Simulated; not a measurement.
## Single-point calculation of C

- system: C (P6₃/mmc, 4 atoms in the cell)
- method: DFT r2SCAN, scalar-relativistic, plane waves, PAW, spin-polarised

The structure derives from a Materials Project entry.

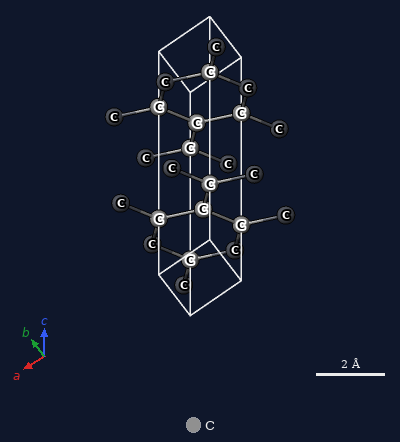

Figure 1. The structure (ball-and-stick view of the cell of the calculation, seen at an oblique angle; neighbours outside the cell are drawn fainter). An atom can appear more than once, as a periodic image.

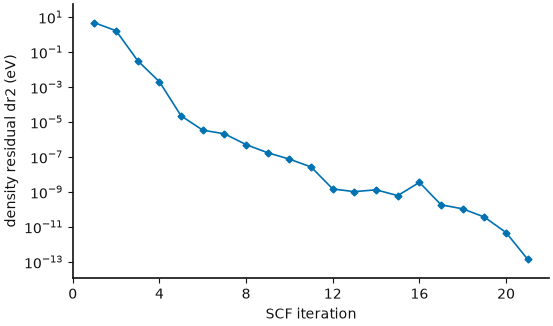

Figure 2. Convergence of the self-consistent field: density residual dr2 against the SCF iteration. The residual comes down, with one marked jump up, by a factor of about 6, at step 16.

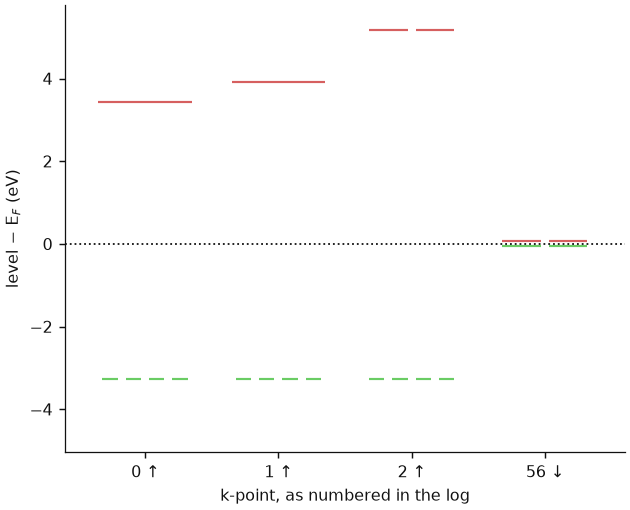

Figure 3. Kohn–Sham levels near the Fermi level (dotted) at the few k-points that the log prints; levels within 0.02 eV of each other stand side by side. The system is metallic on the full mesh.

These pictures come from the run below.

Input file
```yaml
crystal:
  lattice:
    - [2.4672912616, 0.0, 0.0]
    - [-1.2336456308, 2.1367369111, 0.0]
    - [0.0, 0.0, 7.803073]
  atoms:
    - { symbol: C, position: [0.0, 0.0, 0.25], spin: 1.0 }
    - { symbol: C, position: [0.0, 0.0, 0.75], spin: 1.0 }
    - { symbol: C, position: [0.33333333, 0.66666667, 0.25], spin: 1.0 }
    - { symbol: C, position: [0.66666667, 0.33333333, 0.75], spin: 1.0 }
basis:
  ecutwfc: 500
kpoints:
  mp_grid: { grid: [12, 12, 4] }
hamiltonian:
  xc: r2scan
scf:
  occupations: { method: gaussian, width: 0.1 }
  lower_state_search: "off"
output:
  forces: true
  stress: true
  eigenvalues: true
  populations: true
magnetization:
  spin_polarized: true
```

Launch command:
```bash
dft run input.yaml --threads 1 --pin off --max-ram 2560MiB --backend cpu --events-out ev --progress --plain --runs-dir out
```

Log
```
Engine: dft, x86_64-unknown-linux-gnu
Pseudopotentials: kind: paw
Pseudopotential: C, paw, valence charge 4, recommended cutoff 500 eV (meta_gga), C.paw
Functional definition: r2SCAN
  parameter k0 = 0.174
  parameter k1 = 0.065
  parameter a1 = 4.9479
  exchange = r2scan_x(k0 = k0, k1 = k1, a1 = a1)
  correlation = r2scan_c
Crystal: 4 atoms, lattice volume = 41.137 Å³
Basis set: ecut = 500 eV, 1067 PW (Γ), exchange–correlation on 72×72×240 points (64 copies of the dense FFT grid, shifted against one another)
Bands: 14, of which v1, the nominal top of the filled ones, is band 8 counted from 1 (7 counted from 0)
Symmetry: 24 space group operations
Space group: P63/mmc (ITA 194), of the structure as read, at distance tolerance 3.5e-5 Å
Magnetic group: BNS 194.263 (UNI 1493), of the structure as read, at distance tolerance 3.5e-5 Å
k-points: 57 of 576
Non-local potential: C, projectors of the file, l = 0: 2, l = 1: 2, l = 2: 1
PAW form: soft (Blöchl's): semilocal exchange-correlation on the pseudo side does not see the compensation charge
PAW frozen core: C, regenerated for the run's functional (the file was generated under x = pbe(κ = 0.804, μ = 0.2195149727645171), c = pbe(β = 0.06672455060314922))
PAW one-centre angular grid: C, 302 points (default); XC on 239 of its mesh's 2573 points in the sphere
Initial density: superposition of atomic densities (chi_scale 0.1, normalization cell)
Starting moments: Σ|m| = 4 μB on 4 of 4 sites
Initial wavefunctions: pseudopotential atomic-orbital guess
Functional: x = r2scan, c = r2scan; τ floored in thin density (d = 2e-4 eV/Å³)
SCF iter   1: F=-1005.774167 eV  HF=-1006.048172 eV  |F-HF|=2.74e-1  |Δ(HF+E_count)|=         —  Δρ=1.12e-1 (↑6.74e-2 ↓1.12e-1)  dr2=4.72e0  dr2_τ=3.48e-1  dr2_m=1.99e0  M=0.056 μB ∫|m|=0.134 μB  β_m=0.30  ethr=3.10e-3  ⟨swp⟩=6.1  Hψ=9115  notcnv=0
preconditioner: auto → none  [insulator: Δε(μ)=0.492 eV  Ē_g=18.621 eV  σ=0.100 eV  W_gap=1.00  n_scr=4 (ndim 8)  ℏωp=23.2 eV  f_vac=0.000  D(μ)=0.00/eV (n_scr^D=0)  ε∞_Penn≈2.5]
SCF iter   2: F=-1006.345478 eV  HF=-1005.853335 eV  |F-HF|=4.92e-1  |Δ(HF+E_count)|=   1.95e-1  Δρ=7.54e-2 (↑4.76e-2 ↓7.54e-2)  dr2=1.64e0  dr2_τ=9.94e-3  dr2_m=9.98e-1  M=0.056 μB ∫|m|=0.105 μB  β_m=0.30  ethr=3.10e-3  ⟨swp⟩=2.3  Hψ=4347  notcnv=0  defer=185  κ⁻¹=1.0e0(r=1)
SCF iter   3: F=-1006.623263 eV  HF=-1006.023136 eV  |F-HF|=6.00e-1  |Δ(HF+E_count)|=   1.70e-1  Δρ=3.71e-2 (↑3.71e-2 ↓3.62e-2)  dr2=3.13e-2  dr2_τ=3.19e-3  dr2_m=4.84e-1  M=0.056 μB ∫|m|=0.109 μB  β_m=0.30  ethr=3.10e-3  ⟨swp⟩=3.2  Hψ=4128  notcnv=0  defer=193  κ⁻¹=1.8e-3(r=2)
SCF iter   4: F=-1006.629880 eV  HF=-1006.340059 eV  |F-HF|=2.90e-1  |Δ(HF+E_count)|=   3.17e-1  Δρ=2.53e-2 (↑2.50e-2 ↓2.53e-2)  dr2=1.98e-3  dr2_τ=4.36e-4  dr2_m=2.37e-1  M=0.055 μB ∫|m|=0.093 μB  β_m=0.30  ethr=1.96e-4  ⟨swp⟩=3.1  Hψ=4020  notcnv=0  defer=196  κ⁻¹=1.7e-4(r=3)
SCF iter   5: F=-1006.634096 eV  HF=-1006.490346 eV  |F-HF|=1.44e-1  |Δ(HF+E_count)|=   1.50e-1  Δρ=1.77e-2 (↑1.77e-2 ↓1.76e-2)  dr2=2.22e-5  dr2_τ=2.06e-4  dr2_m=1.17e-1  M=0.052 μB ∫|m|=0.080 μB  β_m=0.30  ethr=1.24e-5  ⟨swp⟩=2.0  Hψ=2860  notcnv=0  defer=195  κ⁻¹=1.3e-6(r=4)
SCF iter   6: F=-1006.637398 eV  HF=-1006.564702 eV  |F-HF|=7.27e-2  |Δ(HF+E_count)|=   7.44e-2  Δρ=1.25e-2 (↑1.25e-2 ↓1.25e-2)  dr2=3.37e-6  dr2_τ=1.10e-4  dr2_m=5.92e-2  M=0.045 μB ∫|m|=0.066 μB  β_m=0.32  ethr=1.39e-7  ⟨swp⟩=3.2  Hψ=3305  notcnv=0  defer=195
Mixer restart at iter 6: flushing history
spin-set hold released at iteration 6 (site moments contracting): the magnetisation degrees of freedom join the quasi-Newton model from the next iteration; the mixer history was flushed
SCF iter   7: F=-1006.639542 eV  HF=-1006.604440 eV  |F-HF|=3.51e-2  |Δ(HF+E_count)|=   3.97e-2  Δρ=8.69e-3 (↑8.68e-3 ↓8.69e-3)  dr2=2.10e-6  dr2_τ=5.65e-5  dr2_m=2.84e-2  M=0.039 μB ∫|m|=0.054 μB  β_m=1.20  ethr=2.10e-8  ⟨swp⟩=3.7  Hψ=3655  notcnv=0  defer=195  κ⁻¹=1.0e0(r=1)
SCF iter   8: F=-1006.642599 eV  HF=-1006.642494 eV  |F-HF|=1.05e-4  |Δ(HF+E_count)|=   3.81e-2  Δρ=3.53e-4 (↑3.33e-4 ↓3.53e-4)  dr2=5.04e-7  dr2_τ=4.37e-6  dr2_m=4.40e-5  M=0.012 μB ∫|m|=0.036 μB  β_m=1.13  ethr=1.31e-8  ⟨swp⟩=4.7  Hψ=4949  notcnv=0  defer=195  κ⁻¹=1.0e-3(r=2)
SCF iter   9: F=-1006.642630 eV  HF=-1006.642587 eV  |F-HF|=4.33e-5  |Δ(HF+E_count)|=   9.30e-5  Δρ=4.20e-5 (↑4.20e-5 ↓3.16e-5)  dr2=1.72e-7  dr2_τ=4.40e-8  dr2_m=3.84e-7  M=0.008 μB ∫|m|=0.039 μB  β_m=1.20  ethr=3.15e-9  ⟨swp⟩=3.5  Hψ=3530  notcnv=0  defer=195  κ⁻¹=3.8e-4(r=3)
SCF iter  10: F=-1006.642631 eV  HF=-1006.642609 eV  |F-HF|=2.19e-5  |Δ(HF+E_count)|=   2.28e-5  Δρ=2.32e-5 (↑2.32e-5 ↓1.76e-5)  dr2=7.46e-8  dr2_τ=1.62e-8  dr2_m=9.75e-8  M=0.008 μB ∫|m|=0.040 μB  β_m=1.20  ethr=6.25e-10  ⟨swp⟩=10.9  Hψ=10148  notcnv=0  κ⁻¹=6.2e-6(r=4)
SCF iter  11: F=-1006.642633 eV  HF=-1006.642624 eV  |F-HF|=8.88e-6  |Δ(HF+E_count)|=   1.43e-5  Δρ=2.03e-5 (↑2.03e-5 ↓1.73e-5)  dr2=2.65e-8  dr2_τ=1.01e-8  dr2_m=1.11e-7  M=0.008 μB ∫|m|=0.041 μB  β_m=1.20  ethr=4.66e-10  ⟨swp⟩=5.9  Hψ=7431  notcnv=0  κ⁻¹=4.6e-7(r=5)
SCF iter  12: F=-1006.642634 eV  HF=-1006.642633 eV  |F-HF|=7.97e-7  |Δ(HF+E_count)|=   9.72e-6  Δρ=1.81e-5 (↑1.78e-5 ↓1.81e-5)  dr2=1.46e-9  dr2_τ=1.03e-8  dr2_m=1.21e-7  M=0.008 μB ∫|m|=0.042 μB  β_m=1.20  ethr=1.65e-10  ⟨swp⟩=6.0  Hψ=7688  notcnv=0  κ⁻¹=9.3e-8(r=6)
SCF iter  13: F=-1006.642634 eV  HF=-1006.642634 eV  |F-HF|=6.51e-7  |Δ(HF+E_count)|=   3.30e-7  Δρ=1.82e-5 (↑1.78e-5 ↓1.82e-5)  dr2=1.03e-9  dr2_τ=1.04e-8  dr2_m=1.22e-7  M=0.009 μB ∫|m|=0.043 μB  β_m=1.20  ethr=9.10e-12  ⟨swp⟩=4.0  Hψ=4495  notcnv=0  κ⁻¹=5.9e-10(r=7)
SCF iter  14: F=-1006.642634 eV  HF=-1006.642633 eV  |F-HF|=6.82e-7  |Δ(HF+E_count)|=   3.47e-7  Δρ=1.82e-5 (↑1.78e-5 ↓1.82e-5)  dr2=1.31e-9  dr2_τ=1.03e-8  dr2_m=1.21e-7  M=0.008 μB ∫|m|=0.042 μB  β_m=1.20  ethr=6.42e-12  ⟨swp⟩=4.0  Hψ=4707  notcnv=0  κ⁻¹=1.9e-10(r=8)
SCF iter  15: F=-1006.642640 eV  HF=-1006.642640 eV  |F-HF|=5.85e-7  |Δ(HF+E_count)|=   6.27e-6  Δρ=1.56e-5 (↑1.53e-5 ↓1.56e-5)  dr2=6.11e-10  dr2_τ=7.78e-9  dr2_m=8.96e-8  M=0.010 μB ∫|m|=0.053 μB  β_m=1.20  ethr=6.42e-12  ⟨swp⟩=7.9  Hψ=8999  notcnv=0  κ⁻¹=2.0e-10(r=8)
SCF iter  16: F=-1006.642638 eV  HF=-1006.642637 eV  |F-HF|=1.06e-6  |Δ(HF+E_count)|=   2.86e-6  Δρ=4.18e-5 (↑4.18e-5 ↓4.13e-5)  dr2=3.49e-9  dr2_τ=4.90e-8  dr2_m=6.50e-7  M=0.016 μB ∫|m|=0.091 μB  β_m=1.20  ethr=3.82e-12  ⟨swp⟩=9.8  Hψ=10617  notcnv=0  κ⁻¹=1.5e-7(r=8)
iter 17 did not close the SCF: its close was put off for a magnetic moment that had not settled (scf_convergence_deferred on its scf_iter line)
SCF iter  17: F=-1006.642644 eV  HF=-1006.642644 eV  |F-HF|=2.36e-7  |Δ(HF+E_count)|=   7.12e-6  Δρ=1.34e-5 (↑1.34e-5 ↓1.29e-5)  dr2=1.81e-10  dr2_τ=5.04e-9  dr2_m=6.50e-8  M=0.012 μB ∫|m|=0.061 μB  β_m=1.20  ethr=3.82e-12  ⟨swp⟩=9.6  Hψ=10309  notcnv=0  κ⁻¹=2.1e-6(r=8)
iter 18 did not close the SCF: its close was put off for a magnetic moment that had not settled (scf_convergence_deferred on its scf_iter line)
SCF iter  18: F=-1006.642646 eV  HF=-1006.642646 eV  |F-HF|=1.10e-7  |Δ(HF+E_count)|=   1.73e-6  Δρ=8.59e-6 (↑8.59e-6 ↓8.18e-6)  dr2=1.07e-10  dr2_τ=2.06e-9  dr2_m=2.65e-8  M=0.012 μB ∫|m|=0.066 μB  β_m=1.20  ethr=1.13e-12  ⟨swp⟩=2.4  Hψ=8965  notcnv=0  κ⁻¹=1.7e-6(r=8)
iter 19 did not close the SCF: its close was put off for a magnetic moment that had not settled (scf_convergence_deferred on its scf_iter line)
SCF iter  19: F=-1006.642647 eV  HF=-1006.642647 eV  |F-HF|=8.89e-9  |Δ(HF+E_count)|=   9.20e-7  Δρ=3.36e-6 (↑3.26e-6 ↓3.36e-6)  dr2=3.60e-11  dr2_τ=3.13e-10  dr2_m=4.11e-9  M=0.014 μB ∫|m|=0.074 μB  β_m=1.20  ethr=1.00e-12  ⟨swp⟩=2.9  Hψ=9640  notcnv=0  κ⁻¹=2.5e-6(r=8)
iter 20 did not close the SCF: its close was put off for a magnetic moment that had not settled (scf_convergence_deferred on its scf_iter line)
SCF iter  20: F=-1006.642647 eV  HF=-1006.642647 eV  |F-HF|=1.10e-9  |Δ(HF+E_count)|=   8.90e-8  Δρ=8.85e-7 (↑8.11e-7 ↓8.85e-7)  dr2=4.70e-12  dr2_τ=1.99e-11  dr2_m=2.69e-10  M=0.013 μB ∫|m|=0.073 μB  β_m=1.20  ethr=1.00e-12  ⟨swp⟩=1.9  Hψ=7470  notcnv=0  κ⁻¹=1.3e-6(r=8)
SCF iter  21: F=-1006.642647 eV  HF=-1006.642647 eV  |F-HF|=2.56e-11  |Δ(HF+E_count)|=   6.94e-9  Δρ=1.08e-7 (↑1.08e-7 ↓9.15e-8)  dr2=1.37e-13  dr2_τ=3.05e-13  dr2_m=3.70e-12  M=0.013 μB ∫|m|=0.072 μB  ethr=1.00e-12  ⟨swp⟩=1.2  Hψ=6101  notcnv=0
SCF 1 converged in 21 iterations: F = -1006.642647 eV  dr2 = 1.37e-13
  greatest PAW one-centre occupation: 0.684 electrons in one spin orbital (limit 2), on the C atom at site 3 (counted from 0), in its partial waves of l = 0
this state was not tested for a lower state beside it, because the mixer in use, unlike msr1, does not test its closes by its own steps (another_mixer; see scf.mixing.algorithm and scf.lower_state_search)
SCF converged after 21 iterations
Magnetization: 0.0133 μB (8.0067 up, 7.9933 down)
Absolute magnetization: 0.0724 μB (∫|ρ↑−ρ↓|, with the PAW one-centre terms)
Spin contamination: 0.0025 ħ² per cell (⟨S²⟩ above its minimum at these occupations)
Per-site moments (μB) at R_I (Å): [(-0.0072629520034580815, 0.5876026505498815), (-0.0072629520034580754, 0.5876026505498815), (0.009829226771146327, 0.5876026505498815), (0.009829226771146338, 0.5876026505498815)]
Free energy (F): -1006.642647 eV
Harris-Foulkes:  -1006.642647 eV  (|F-HF|=2.56e-11)
Internal energy: -1006.641172 eV  (E = F + TS)
E sigma→0 (E₀):  -1006.641909 eV
Entropy (-TS):   -0.001475 eV (-0.369 meV/atom)
Fermi energy:    5.364470 eV
--- Per-component energies (eV) ---
  E_band       = -69.828914
  E_kinetic    = 361.646590
  E_local      = -780.583221  (includes V_loc(G=0)·N_el)
  E_nonlocal   = 107.374137
  E_hartree    = 257.369542
  E_xc         = -188.284028
  E_vxc        = -260.906063  (∫ρ·V_xc dr)
  E_paw        = -403.349538  (= ΣΔE_a)
  E_vpaw       = -26.811210  (= ΣTr[D̂ρ^β])
  E_aug_tail   = 0.000021  (compensation charges beyond the density's cutoff)
  E_vtau       = 14.711748  (kinetic-family band-sum trace: ∫τ·v_τ [+ j·A + Jᵃ·Aᵃ] dr)
  E_ewald      = -360.715580
  E_core_change = -0.099095  (= ΣΔE_core)
  E_smearing   = -0.001475  (= −TS)
  E_closure    = 0.000000  (closes the sum)
  Σ components = -1006.642647   (vs F -1006.642647, Δ=0.00e0)
--- Forces (eV/Å), atoms counted from 1 ---
  atom   1  C     -0.00000000    -0.00000000    -0.00000000
  atom   2  C     -0.00000000     0.00000000     0.00000000
  atom   3  C     -0.00000000     0.00000000     0.00000000
  atom   4  C     -0.00000000    -0.00000000    -0.00000000
  max |Σ_I F_I| component: 7.40e-16 eV/Å
--- Stress (GPa, compression-positive) ---
       -4.834653      -0.000000       0.000000
       -0.000000      -4.834653      -0.000000
        0.000000      -0.000000      -1.011012
  P = ⅓ Tr σ = -3.5601 GPa (-35.601 kbar)
--- Band table (eV; the first three rows and the last of 114) ---
  k-point 0 ↑: bands = ["-15.4281", "-15.3453", "-3.1116", "-2.2344", "2.1027", "2.1027", "2.1062", "2.1062", "8.7995", "13.2295", "14.0171", "14.0171", "14.0305", "14.0305"]
  k-point 1 ↑: bands = ["-15.4162", "-15.3576", "-2.9957", "-2.3777", "2.1032", "2.1032", "2.1057", "2.1057", "9.2700", "12.2130", "14.0190", "14.0190", "14.0285", "14.0285"]
  k-point 2 ↑: bands = ["-15.3871", "-15.3871", "-2.7003", "-2.7003", "2.1045", "2.1045", "2.1045", "2.1045", "10.5401", "10.5401", "14.0238", "14.0238", "14.0238", "14.0238"]
  k-point 56 ↓: bands = ["-8.1396", "-8.1396", "-8.1072", "-8.1072", "-5.7169", "-5.7169", "5.3240", "5.3240", "5.4259", "5.4259", "16.0228", "16.0228", "19.1026", "19.1026"]
--- Löwdin populations: 4 sites ---
  site symbol       q [e]    m [muB]
     0      C      3.9605    -0.0193
     1      C      3.9605    -0.0193
     2      C      3.9621     0.0259
     3      C      3.9621     0.0259
  spilling = 0.009666 (of n_electrons = 16.000000)
```

File populations.tsv
```
# site	symbol	l	j	q_up	q_dn
# orbitals = lowdin
# n_electrons = 16.000000
# spilling = 0.009666
0	C	0_2S	-	0.457629	0.459174
0	C	1_2P	-	1.512964	1.530759
1	C	0_2S	-	0.457629	0.459174
1	C	1_2P	-	1.512964	1.530759
2	C	0_2S	-	0.459199	0.457373
2	C	1_2P	-	1.534850	1.510727
3	C	0_2S	-	0.459199	0.457373
3	C	1_2P	-	1.534850	1.510727
```

Key numbers

| quantity | value |
| --- | --- |
| outcome | converged |
| space group (tolerance 0.01 Å) | P6₃/mmc (194) |
| electrons treated | 16 |
| free energy | −1006.6426 eV |
| Fermi energy | 5.364 eV |
| gap on the k-point mesh | none (metallic) |
| net moment of the cell | 0.01 μB |
| integrated absolute moment | 0.07 μB |
| pressure | −3.56 GPa |
| largest force (length of the vector) | under 0.001 eV/Å |
| hardware | 1 thread of Intel Xeon @ 2.50GHz (Skylake/Cascade Lake), 189 GiB of memory available, shared host |
| wall time | 44 s |
| peak memory | 0.45 GiB |

Notes

The electronic state found may not be the lowest one. The program warns: no lower state was ruled out.
